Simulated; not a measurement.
One cell, run at 5 values of the plane-wave cutoff (density cutoff scaled with it).
NaCl (Fm-3m, 2 atoms in the cell); DFT, PBE, PAW with the program's default frozen-core files, scalar-relativistic; 7×7×7 k-mesh, Fermi–Dirac smearing of 0.03 eV.
ΔE is the free energy less its value at the largest setting, 800 eV.
Dashed lines or grey bands mark the tolerance: 1 meV/atom and 0.1 GPa.
The pressure holds the program's Pulay correction for the finite basis; without it, low cutoffs would be much further off.
Values: 150 eV, 200 eV, 300 eV, 500 eV and 800 eV.

> How do the results converge (to 1 meV/atom and 0.1 GPa)?

The free energy is within 1 meV/atom of the largest setting's value from 500 eV on. It is off by 10000 meV/atom at 150 eV, 1600 meV/atom at 200 eV and 28 meV/atom at 300 eV (always above it). The pressure is within 0.1 GPa of the largest setting's value from 300 eV on. It is −1.4 GPa at 150 eV, 0.7 GPa at 200 eV and 0.4 GPa at 800 eV. The smaller bases give higher energies, which fall towards the limit as the basis grows.

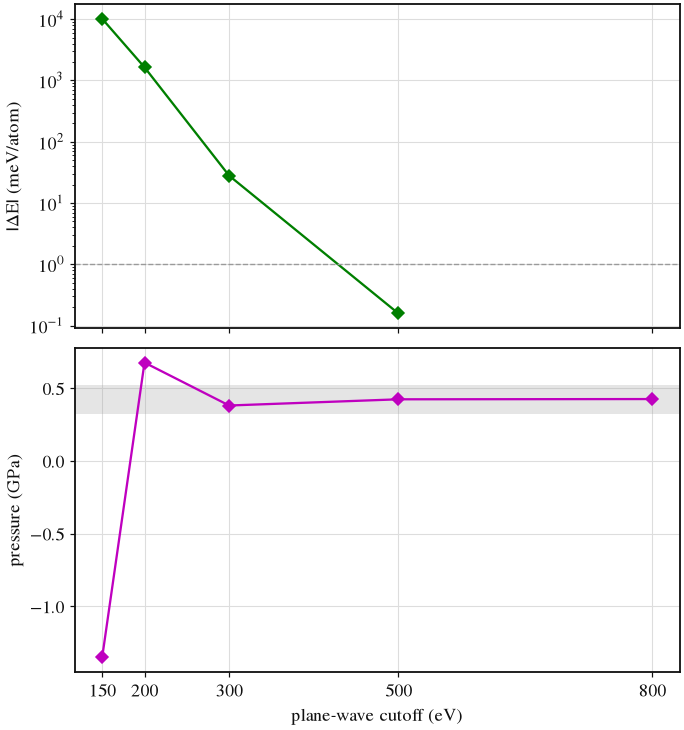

Cost: 5 timed runs behind this (inputs of 2 atoms) took 0.94 to 2.1 s of wall time each (median 1 s), on one thread of Intel Xeon 6975P-C (Granite Rapids). Launch command: `dft run input.yaml --threads 1 --pin off --max-ram 2048MiB --backend cpu --events-out ev --progress --plain --runs-dir out`. The hosts were shared, and the program was a development build.
